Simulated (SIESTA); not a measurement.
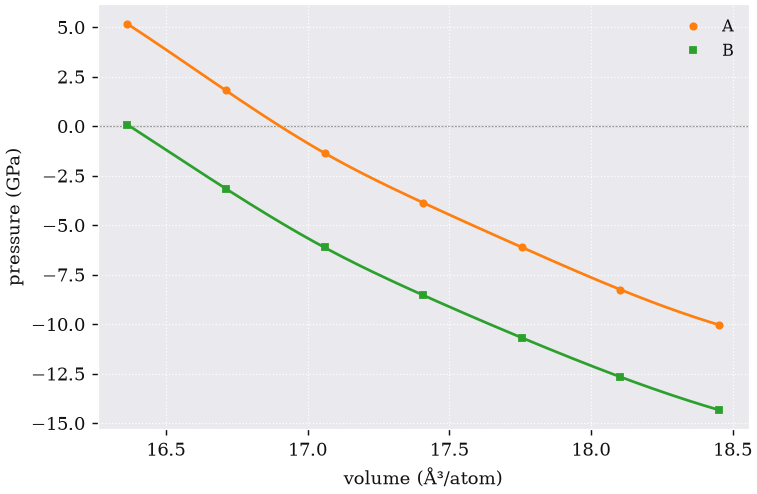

The plot gives the computed pressure against volume, with one curve for each functional, for AgAu (space group R-3m). The labels are replaced by letters. In alphabetical order the cases are: LDA; PBEsol.

Method: DFT in numerical atomic orbitals with pseudopotentials, no spin polarisation; energies at scaled volumes of the given cell, shape and fractions fixed, counted from the fit's minimum, third-order Birch-Murnaghan fit (SIESTA 5.4.2). All runs: no spin polarisation.

```json
{"setting": "k mesh", "value": "11×11×11"}
{"setting": "occupations", "value": "Fermi–Dirac"}
{"setting": "smearing width", "value": "0.05 eV"}
{"setting": "potentials", "value": "PseudoDojo 0.4 standard, converted to PSML, two zetas on semicore shells"}
```

Which letter stands for which functional?

Answer. A: PBEsol; B: LDA.

Keep in mind: the fit and the printed pressures may not fully agree, or the minimum may lie near the end of the range (LDA); mulliken charges of long orbitals; short basis over semicore shells; spin-orbit coupling left out, heavy elements; the atomic fractions, and in a volume scan the shape, are frozen while scaling, which makes layered, chain and framework solids too stiff.

Wall-clock times with 2 atoms in the input: PBEsol single point (7 runs), 99 s to 2.1 min each; LDA single point (7 runs), 2.9 to 4.3 min each; PBEsol equation of state, 13 min; LDA equation of state, 25 min. They ran on one thread of Arm Neoverse V2 or Intel Xeon Platinum 8259CL (Skylake/Cascade Lake). Each time covers all that its run computed. The hosts were shared, so the times are rough.
